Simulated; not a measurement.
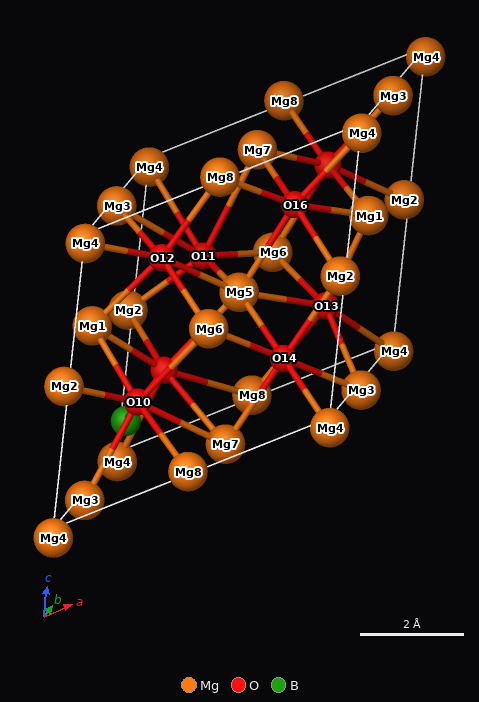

Figure 1. The structure as given in the input (ball-and-stick view of the cell of the calculation, seen slightly off an axis; atoms are numbered from 1 in the order of the input). An atom can appear more than once, as a periodic image.

**Run report: Mg8BO8 (charge +1), nudged elastic band (part 1 of 4)**

Mg8BO8 (defect cell, 17 atoms in the cell, total charge +1), computed with DFT PBEsol, scalar-relativistic, plane waves, PAW, no spin polarisation.

The structure derives from a Materials Project entry. The run did not end well. It belongs to a series of runs on one base structure; here: climbing-image band for the jump of B by 1.74 A. Figures and captions count atoms from 1; the log counts them from 0 in places.

The input
```yaml
crystal:
  lattice:
    - [-4.2140464022, 0.0, 4.2140464022]
    - [-4.2140464022, -4.2140464022, 0.0]
    - [0.0, -4.2140464022, 4.2140464022]
  atoms:
    - { symbol: Mg, position: [-0.0334825724, 0.4667499713, 0.5790880655] }
    - { symbol: Mg, position: [-0.0184524646, 0.005089759, 0.4872994325] }
    - { symbol: Mg, position: [0.0019811777, 0.5020039738, -0.036173291] }
    - { symbol: Mg, position: [0.0021677869, 0.010993179, -0.0363178582] }
    - { symbol: Mg, position: [0.5050243557, 0.48155457, 0.4874856406] }
    - { symbol: Mg, position: [0.5051002775, 0.0049908026, 0.4873700556] }
    - { symbol: Mg, position: [0.5113690777, 0.5017817046, -0.0358732651] }
    - { symbol: Mg, position: [0.4888427725, -0.0111387126, 0.0125143594] }
    - { symbol: O, position: [0.2061551678, 0.70602037, 0.2764975114] }
    - { symbol: O, position: [0.206060047, 0.2902647869, 0.2766610539] }
    - { symbol: O, position: [0.2890060928, 0.7891743387, 0.6117938132] }
    - { symbol: O, position: [0.2509200249, 0.2313524431, 0.765402928] }
    - { symbol: O, position: [0.7904502119, 0.7060341524, 0.276392899] }
    - { symbol: O, position: [0.7490799751, 0.2490759943, 0.2317900969] }
    - { symbol: O, position: [0.7313281328, 0.7509240057, 0.7654026848] }
    - { symbol: O, position: [0.7313286457, 0.2313646642, 0.76543084] }
    - { symbol: B, position: [0.1034321104, 0.6030552866, 0.1691848845] }
total_charge: 1
basis:
  ecutwfc: 420
  xc_grid: 2
kpoints:
  mp_grid: { grid: [2, 2, 2], shift: [0.0, 0.0, 0.0] }
hamiltonian:
  xc: pbesol
scf:
  occupations: { method: gaussian, width: 0.02 }
output:
  forces: true
neb:
  images: 5
  f_tol: 0.05
  max_iterations: 70
  order_check: false
  final_atoms:
    - { symbol: Mg, position: [0.0334825724, 0.5332500287, 0.5123554644] }
    - { symbol: Mg, position: [-0.0021677869, -0.010993179, 0.4768431077] }
    - { symbol: Mg, position: [-0.0019811777, 0.4979960262, -0.0321881395] }
    - { symbol: Mg, position: [0.0184524646, -0.005089759, -0.0260632731] }
    - { symbol: Mg, position: [0.4886309223, 0.4982182954, 0.4772775171] }
    - { symbol: Mg, position: [0.4948997225, -0.0049908026, 0.4974611356] }
    - { symbol: Mg, position: [0.4949756443, 0.51844543, -0.0259354337] }
    - { symbol: Mg, position: [0.5111572275, 0.0111387126, -0.0097815806] }
    - { symbol: O, position: [0.2686713543, 0.7686353358, 0.2281241499] }
    - { symbol: O, position: [0.2095497881, 0.2939658476, 0.2728772633] }
    - { symbol: O, position: [0.2509200249, 0.7509240057, 0.7299460664] }
    - { symbol: O, position: [0.2686718672, 0.2490759943, 0.7476548233] }
    - { symbol: O, position: [0.793939953, 0.7097352131, 0.2729858879] }
    - { symbol: O, position: [0.7109939072, 0.2108256613, 0.1899742447] }
    - { symbol: O, position: [0.7490799751, 0.7686475569, 0.7476753959] }
    - { symbol: O, position: [0.7938448322, 0.29397963, 0.6886730491] }
    - { symbol: B, position: [-0.1034321104, 0.3969447134, 0.3756722815] }
```

Run as:
```bash
dft run input.yaml --threads 4 --pin off --max-ram 10240MiB --backend cpu --events-out ev --progress --plain --runs-dir out
```

The program's output
```
Warning: neb: disabling space-group detection — the band's intermediate images generally break the endpoint symmetry, so no spatial operation reduces the k-mesh or symmetrises the density, except that a semilocal band can use its path's symmetry ahead of convergence; time reversal is kept, so that k and −k are solved as one point where they differ and the mesh holds both, and exact exchange and, on two spinor components, a DFT+U term hold to it where the run has them: on two components no moment then forms, and a state that bears one, which a typed moment (crystal.atoms[].spin; refused beside efield: under a hybrid functional) reaches, can lie lower, under hf by electronvolts; crystal.symmetry.detect: false (a key that needs symmetry detection or time reversal refuses this as the deck is read) with time_reversal: false beside it drops time reversal too
Engine: dft, x86_64-unknown-linux-gnu
Pseudopotentials: kind: paw
Pseudopotential: Mg, paw, valence charge 10, recommended cutoff 420 eV (normal), Mg.paw
Pseudopotential: O, paw, valence charge 6, recommended cutoff 420 eV (normal), O.paw
Pseudopotential: B, paw, valence charge 3, recommended cutoff 420 eV (normal), B.paw
Functional definition: PBEsol
  exchange = pbesol_x
  correlation = pbesol_c
parallel-image band execution: 4 concurrent image workers
NEB image 0
Crystal: 17 atoms, lattice volume = 149.668 Å³
Basis set: ecut = 420 eV, 2891 PW (Γ), exchange–correlation on 80×80×80 points (8 copies of the dense FFT grid, shifted against one another)
Bands: 82, of which v1, the nominal top of the filled ones, is band 65 counted from 1 (64 counted from 0)
Symmetry: 1 space group operations
k-points: 8
Non-local potential: Mg, projectors of the file, l = 0: 3, l = 1: 2, l = 2: 1
Non-local potential: O, projectors of the file, l = 0: 2, l = 1: 2, l = 2: 1
Non-local potential: B, projectors of the file, l = 0: 2, l = 1: 2, l = 2: 1
PAW form: soft (Blöchl's): semilocal exchange-correlation on the pseudo side does not see the compensation charge
PAW frozen core: Mg, regenerated for the run's functional, and the local potential with it (the file was generated under x = pbe(κ = 0.804, μ = 0.2195149727645171), c = pbe(β = 0.06672455060314922))
PAW frozen core: O, regenerated for the run's functional, and the local potential with it (the file was generated under x = pbe(κ = 0.804, μ = 0.2195149727645171), c = pbe(β = 0.06672455060314922))
PAW frozen core: B, regenerated for the run's functional, and the local potential with it (the file was generated under x = pbe(κ = 0.804, μ = 0.2195149727645171), c = pbe(β = 0.06672455060314922))
PAW one-centre angular grid: Mg, 110 points (default); XC on 64 Gauss nodes
PAW one-centre angular grid: O, 110 points (default); XC on 64 Gauss nodes
PAW one-centre angular grid: B, 110 points (default); XC on 64 Gauss nodes
Initial density: superposition of atomic densities (neutral atoms scaled as one to the charged cell's electrons: chi_scale 0, normalization atom), corrected by the library's trained network
Initial wavefunctions: pseudopotential atomic-orbital guess
Functional: x = pbesol(κ = 0.804, μ = 0.12345679012345678), c = pbesol(β = 0.046)
SCF iter   1: F=—  HF=-19962.649704 eV  |F-HF|=—  |Δ(HF+E_count)|=         —  Δρ=2.27e-2  dr2=6.79e-1  ethr=1.77e-3  ⟨swp⟩=6.0  Hψ=2777  notcnv=0  defer=3
preconditioner: auto → Resta (q_TF=auto, 2.665 Å⁻¹)  ε∞=3.5  [insulator: Δε(μ)=0.780 eV  Ē_g=15.613 eV  σ=0.020 eV  W_gap=1.00  n_scr=58 (ndim 8)  ℏωp=24.7 eV  f_vac=0.000  D(μ)=0.00/eV (n_scr^D=0)  ε∞_Penn≈3.5]
SCF iter   2: F=—  HF=-19962.474999 eV  |F-HF|=—  |Δ(HF+E_count)|=   1.75e-1  Δρ=1.12e-2  dr2=1.92e-1  ethr=5.23e-4  ⟨swp⟩=2.0  Hψ=826  notcnv=0  defer=78
SCF iter   3: F=—  HF=-19962.413274 eV  |F-HF|=—  |Δ(HF+E_count)|=   6.17e-2  Δρ=1.73e-3  dr2=6.25e-3  ethr=1.48e-4  ⟨swp⟩=2.8  Hψ=855  notcnv=0  defer=78
SCF iter   4: F=—  HF=-19962.411633 eV  |F-HF|=—  |Δ(HF+E_count)|=   1.64e-3  Δρ=5.43e-4  dr2=4.78e-4  ethr=4.81e-6  ⟨swp⟩=2.0  Hψ=1131  notcnv=0  defer=78
SCF iter   5: F=—  HF=-19962.411550 eV  |F-HF|=—  |Δ(HF+E_count)|=   8.34e-5  Δρ=9.71e-5  dr2=1.87e-5  ethr=3.67e-7  ⟨swp⟩=2.0  Hψ=1034  notcnv=0  defer=78
SCF iter   6: F=—  HF=-19962.411494 eV  |F-HF|=—  |Δ(HF+E_count)|=   5.59e-5  Δρ=2.95e-5  dr2=1.44e-6  ethr=1.44e-8  ⟨swp⟩=2.0  Hψ=1111  notcnv=0  defer=78
SCF iter   7: F=—  HF=-19962.411493 eV  |F-HF|=—  |Δ(HF+E_count)|=   3.97e-7  Δρ=7.82e-6  dr2=1.03e-7  ethr=1.11e-9  ⟨swp⟩=2.0  Hψ=1090  notcnv=0  defer=78
SCF iter   8: F=-19962.411493 eV  HF=-19962.411493 eV  |F-HF|=1.94e-9  |Δ(HF+E_count)|=   2.39e-8  Δρ=1.38e-6  dr2=3.67e-9  ethr=7.69e-11  ⟨swp⟩=4.0  Hψ=1960  notcnv=0
SCF 1 converged in 8 iterations: F = -19962.411493 eV  dr2 = 3.67e-9
  greatest PAW one-centre occupation: 1.000 electrons in one spin orbital (limit 2), on the Mg atom at site 0 (counted from 0), in its partial waves of l = 1
NSCF: frozen V_eff on 8 k-points
NEB image 6
SCF iter   1: F=—  HF=-19962.649661 eV  |F-HF|=—  |Δ(HF+E_count)|=         —  Δρ=2.26e-2  dr2=6.79e-1  ethr=1.77e-3  ⟨swp⟩=6.0  Hψ=2741  notcnv=0  defer=6
SCF iter   2: F=—  HF=-19962.464251 eV  |F-HF|=—  |Δ(HF+E_count)|=   1.85e-1  Δρ=1.10e-2  dr2=1.58e-1  ethr=5.23e-4  ⟨swp⟩=2.0  Hψ=826  notcnv=0  defer=78
SCF iter   3: F=—  HF=-19962.413721 eV  |F-HF|=—  |Δ(HF+E_count)|=   5.05e-2  Δρ=2.50e-3  dr2=1.02e-2  ethr=1.21e-4  ⟨swp⟩=2.4  Hψ=832  notcnv=0  defer=78
SCF iter   4: F=—  HF=-19962.411559 eV  |F-HF|=—  |Δ(HF+E_count)|=   2.16e-3  Δρ=5.30e-4  dr2=4.40e-4  ethr=7.87e-6  ⟨swp⟩=2.2  Hψ=1076  notcnv=0  defer=78
SCF iter   5: F=—  HF=-19962.411550 eV  |F-HF|=—  |Δ(HF+E_count)|=   9.08e-6  Δρ=1.00e-4  dr2=1.41e-5  ethr=3.39e-7  ⟨swp⟩=2.0  Hψ=971  notcnv=0  defer=78
SCF iter   6: F=—  HF=-19962.411494 eV  |F-HF|=—  |Δ(HF+E_count)|=   5.63e-5  Δρ=2.38e-5  dr2=8.24e-7  ethr=1.08e-8  ⟨swp⟩=2.0  Hψ=1111  notcnv=0  defer=78
SCF iter   7: F=-19962.411493 eV  HF=-19962.411493 eV  |F-HF|=5.08e-8  |Δ(HF+E_count)|=   3.32e-7  Δρ=5.68e-6  dr2=7.53e-8  ethr=7.69e-11  ⟨swp⟩=4.0  Hψ=2248  notcnv=0
SCF 2 converged in 7 iterations: F = -19962.411493 eV  dr2 = 7.53e-8
[... from here on the iterations of each SCF are left out, up to the last one ...]
NSCF: frozen V_eff on 8 k-points
NEB end point (image 0): max|allowed force component| = 1.507e-2 eV/Å (the criterion of neb.relax_end_points is 1.000e-2)
NEB end point (image 6): max|allowed force component| = 1.506e-2 eV/Å (the criterion of neb.relax_end_points is 1.000e-2)
NEB image 1
preconditioner: auto → Resta (q_TF=auto, 2.665 Å⁻¹)  ε∞=3.5  [insulator: Δε(μ)=0.189 eV  Ē_g=15.636 eV  σ=0.020 eV  W_gap=1.00  n_scr=58 (ndim 8)  ℏωp=24.7 eV  f_vac=0.000  D(μ)=0.00/eV (n_scr^D=0)  ε∞_Penn≈3.5]
SCF 3 converged in 7 iterations: F = -19961.011743 eV  dr2 = 9.21e-8
NEB image 2
preconditioner: auto → Kerker (q_TF=auto, 2.665 Å⁻¹)  [metal: Δε(μ)=0.000 eV  Ē_g=14.733 eV  σ=0.020 eV  W_gap=0.01  n_scr=58 (ndim 8)  ℏωp=23.9 eV  f_vac=0.000  D(μ)=14.10/eV (n_scr^D=168)]
SCF 4 converged in 11 iterations: F = -19957.857766 eV  dr2 = 9.54e-8
NEB image 3
preconditioner: auto → Resta (q_TF=auto, 2.665 Å⁻¹)  ε∞=3.6  [insulator: Δε(μ)=0.053 eV  Ē_g=14.705 eV  σ=0.020 eV  W_gap=0.53  n_scr=58 (ndim 8)  ℏωp=23.9 eV  f_vac=0.000  D(μ)=16.15/eV (n_scr^D=228)  ε∞_Penn≈3.6]
SCF 5 converged in 10 iterations: F = -19955.872690 eV  dr2 = 1.03e-8
NEB image 4
preconditioner: auto → Kerker (q_TF=auto, 2.665 Å⁻¹)  [metal: Δε(μ)=0.000 eV  Ē_g=14.733 eV  σ=0.020 eV  W_gap=0.00  n_scr=58 (ndim 8)  ℏωp=23.9 eV  f_vac=0.000  D(μ)=14.10/eV (n_scr^D=168)]
SCF 6 converged in 11 iterations: F = -19957.857766 eV  dr2 = 9.41e-8
NEB image 5
SCF 7 converged in 7 iterations: F = -19961.011743 eV  dr2 = 9.52e-8
NEB iter   1: max|band force component| = 7.208e0 eV/Å  barrier→ = 6.5388 eV  barrier← = 6.5388 eV  Δτ_max = 0.1119 Å  (61 SCF iters)
NEB image 1
Initial density: handed on by an earlier stage of this run
Initial wavefunctions: those handed on with the density
preconditioner: auto → Resta (q_TF=auto, 2.665 Å⁻¹)  ε∞=3.5  [insulator: Δε(μ)=0.468 eV  Ē_g=15.650 eV  σ=0.020 eV  W_gap=1.00  n_scr=58 (ndim 8)  ℏωp=24.7 eV  f_vac=0.000  D(μ)=0.00/eV (n_scr^D=0)  ε∞_Penn≈3.5]
SCF 8 converged in 6 iterations: F = -19961.663782 eV  dr2 = 8.50e-8
NEB image 2
preconditioner: auto → Kerker (q_TF=auto, 2.665 Å⁻¹)  [metal: Δε(μ)=0.002 eV  Ē_g=15.614 eV  σ=0.020 eV  W_gap=0.06  n_scr=58 (ndim 8)  ℏωp=24.7 eV  f_vac=0.000  D(μ)=14.06/eV (n_scr^D=168)]
SCF 9 converged in 11 iterations: F = -19959.712341 eV  dr2 = 7.54e-8
NEB image 3
preconditioner: auto → Resta (q_TF=auto, 2.665 Å⁻¹)  ε∞=3.5  [insulator: Δε(μ)=0.034 eV  Ē_g=15.579 eV  σ=0.020 eV  W_gap=0.76  n_scr=58 (ndim 8)  ℏωp=24.7 eV  f_vac=0.000  D(μ)=9.42/eV (n_scr^D=112)  ε∞_Penn≈3.5]
preconditioner: auto → Kerker (q_TF=auto, 2.665 Å⁻¹)  [metal: Δε(μ)=0.000 eV  Ē_g=14.723 eV  σ=0.020 eV  W_gap=0.00  n_scr=58 (ndim 8)  ℏωp=23.9 eV  f_vac=0.000  D(μ)=14.10/eV (n_scr^D=168)]
SCF 10 converged in 10 iterations: F = -19958.241902 eV  dr2 = 2.10e-8
NEB image 4
SCF 11 converged in 11 iterations: F = -19959.712340 eV  dr2 = 7.71e-8
NEB image 5
SCF 12 converged in 6 iterations: F = -19961.663782 eV  dr2 = 8.58e-8
NEB iter   2: max|band force component| = 5.639e0 eV/Å  barrier→ = 4.1696 eV  barrier← = 4.1696 eV  Δτ_max = 0.2000 Å  (44 SCF iters)
[... from here on the SCF iterations and repeated set-up lines of each step are left out, up to the last step ...]
NEB image 1
SCF 13 converged in 7 iterations: F = -19961.977047 eV  dr2 = 8.55e-9
NEB image 2
SCF 14 converged in 8 iterations: F = -19961.171458 eV  dr2 = 8.52e-8
NEB image 3
SCF 15 converged in 10 iterations: F = -19960.442615 eV  dr2 = 7.13e-9
NEB image 4
SCF 16 converged in 8 iterations: F = -19961.171466 eV  dr2 = 8.52e-8
NEB image 5
SCF 17 converged in 7 iterations: F = -19961.977045 eV  dr2 = 8.56e-9
NEB iter   3: max|band force component| = 2.102e0 eV/Å  barrier→ = 1.9689 eV  barrier← = 1.9689 eV  Δτ_max = 0.0796 Å  (40 SCF iters)
NEB image 1
SCF 18 converged in 6 iterations: F = -19962.028136 eV  dr2 = 7.81e-8
NEB image 2
SCF 19 converged in 7 iterations: F = -19961.549294 eV  dr2 = 3.29e-8
NEB image 3
SCF 20 converged in 10 iterations: F = -19960.933619 eV  dr2 = 5.53e-8
NEB image 4
SCF 21 converged in 7 iterations: F = -19961.549296 eV  dr2 = 3.28e-8
NEB image 5
SCF 22 converged in 6 iterations: F = -19962.028136 eV  dr2 = 7.84e-8
NEB iter   4: max|band force component| = 2.187e0 eV/Å  barrier→ = 1.4779 eV  barrier← = 1.4779 eV  Δτ_max = 0.0407 Å  (36 SCF iters)
NEB image 1
SCF 23 converged in 6 iterations: F = -19962.089898 eV  dr2 = 3.70e-8
NEB image 2
SCF 24 converged in 7 iterations: F = -19961.705190 eV  dr2 = 6.72e-9
NEB image 3
SCF 25 converged in 6 iterations: F = -19961.144804 eV  dr2 = 5.55e-8
NEB image 4
SCF 26 converged in 7 iterations: F = -19961.705191 eV  dr2 = 6.75e-9
NEB image 5
SCF 27 converged in 6 iterations: F = -19962.089898 eV  dr2 = 3.70e-8
NEB iter   5: max|band force component| = 2.093e0 eV/Å  barrier→ = 1.2667 eV  barrier← = 1.2667 eV  Δτ_max = 0.0812 Å  (32 SCF iters)
NEB image 1
SCF 28 converged in 6 iterations: F = -19962.098092 eV  dr2 = 3.19e-8
NEB image 2
SCF 29 converged in 7 iterations: F = -19961.785147 eV  dr2 = 1.75e-8
NEB image 3
SCF 30 converged in 6 iterations: F = -19961.442009 eV  dr2 = 3.11e-8
NEB image 4
SCF 31 converged in 7 iterations: F = -19961.785150 eV  dr2 = 1.75e-8
NEB image 5
SCF 32 converged in 6 iterations: F = -19962.098093 eV  dr2 = 3.28e-8
NEB iter   6: max|band force component| = 1.554e0 eV/Å  barrier→ = 0.9695 eV  barrier← = 0.9695 eV  Δτ_max = 0.1649 Å  (32 SCF iters)
NEB image 1
SCF 33 converged in 6 iterations: F = -19962.101933 eV  dr2 = 3.90e-9
NEB image 2
SCF 34 converged in 6 iterations: F = -19961.814899 eV  dr2 = 5.40e-8
NEB image 3
SCF 35 converged in 7 iterations: F = -19961.588157 eV  dr2 = 1.34e-8
NEB image 4
SCF 36 converged in 6 iterations: F = -19961.814900 eV  dr2 = 5.41e-8
NEB image 5
SCF 37 converged in 6 iterations: F = -19962.101934 eV  dr2 = 3.91e-9
NEB iter   7: max|band force component| = 1.439e0 eV/Å  barrier→ = 0.8233 eV  barrier← = 0.8233 eV  Δτ_max = 0.0781 Å  (31 SCF iters)
NEB image 1
SCF 38 converged in 6 iterations: F = -19962.110700 eV  dr2 = 4.67e-9
NEB image 2
SCF 39 converged in 6 iterations: F = -19961.832286 eV  dr2 = 1.95e-8
NEB image 3
SCF 40 converged in 6 iterations: F = -19961.709943 eV  dr2 = 7.35e-8
NEB image 4
SCF 41 converged in 6 iterations: F = -19961.832288 eV  dr2 = 1.94e-8
NEB image 5
SCF 42 converged in 6 iterations: F = -19962.110700 eV  dr2 = 4.69e-9
NEB iter   8: max|band force component| = 3.279e-1 eV/Å  barrier→ = 0.7016 eV  barrier← = 0.7016 eV  CI = image 3  Δτ_max = 0.0146 Å  (30 SCF iters)
NEB image 1
SCF 43 converged in 6 iterations: F = -19962.112756 eV  dr2 = 3.89e-9
NEB image 2
SCF 44 converged in 6 iterations: F = -19961.836869 eV  dr2 = 5.25e-9
NEB image 3
SCF 45 converged in 6 iterations: F = -19961.719891 eV  dr2 = 3.03e-9
NEB image 4
SCF 46 converged in 6 iterations: F = -19961.836869 eV  dr2 = 5.25e-9
NEB image 5
SCF 47 converged in 6 iterations: F = -19962.112756 eV  dr2 = 3.90e-9
NEB iter   9: max|band force component| = 6.976e-2 eV/Å  barrier→ = 0.6916 eV  barrier← = 0.6916 eV  CI = image 3  Δτ_max = 0.0097 Å  (30 SCF iters)
NEB image 1
SCF 48 converged in 6 iterations: F = -19962.112792 eV  dr2 = 5.69e-10
NEB image 2
SCF 49 converged in 6 iterations: F = -19961.839256 eV  dr2 = 5.61e-9
NEB image 3
SCF 50 converged in 6 iterations: F = -19961.721234 eV  dr2 = 1.16e-9
NEB image 4
SCF 51 converged in 6 iterations: F = -19961.839256 eV  dr2 = 5.61e-9
NEB image 5
SCF 52 converged in 6 iterations: F = -19962.112791 eV  dr2 = 5.68e-10
NEB iter  10: max|band force component| = 5.202e-2 eV/Å  barrier→ = 0.6903 eV  barrier← = 0.6903 eV  CI = image 3  Δτ_max = 0.0100 Å  (30 SCF iters)
NEB image 1
SCF 53 converged in 6 iterations: F = -19962.113181 eV  dr2 = 3.24e-10
NEB image 2
SCF 54 converged in 6 iterations: F = -19961.841341 eV  dr2 = 2.60e-9
NEB image 3
SCF 55 converged in 6 iterations: F = -19961.721526 eV  dr2 = 1.88e-10
NEB image 4
SCF 56 converged in 6 iterations: F = -19961.841341 eV  dr2 = 2.60e-9
NEB image 5
SCF 57 converged in 6 iterations: F = -19962.113180 eV  dr2 = 3.22e-10
NEB iter  11: max|band force component| = 5.119e-2 eV/Å  barrier→ = 0.6900 eV  barrier← = 0.6900 eV  CI = image 3  Δτ_max = 0.0116 Å  (30 SCF iters)
NEB image 1
SCF 58 converged in 6 iterations: F = -19962.114536 eV  dr2 = 5.88e-10
NEB image 2
SCF 59 converged in 6 iterations: F = -19961.842978 eV  dr2 = 1.13e-9
NEB image 3
SCF 60 converged in 6 iterations: F = -19961.721620 eV  dr2 = 2.73e-11
NEB image 4
SCF 61 converged in 6 iterations: F = -19961.842978 eV  dr2 = 1.13e-9
NEB image 5
SCF 62 converged in 6 iterations: F = -19962.114535 eV  dr2 = 5.81e-10
```

The PBEsol path search behind this (17 atoms in its input) lasted 3.9 min of wall time on 4 threads of AMD EPYC 9R45 (Zen 5), with a peak memory of 0.99 GiB. The host was shared, and the program was a development build.
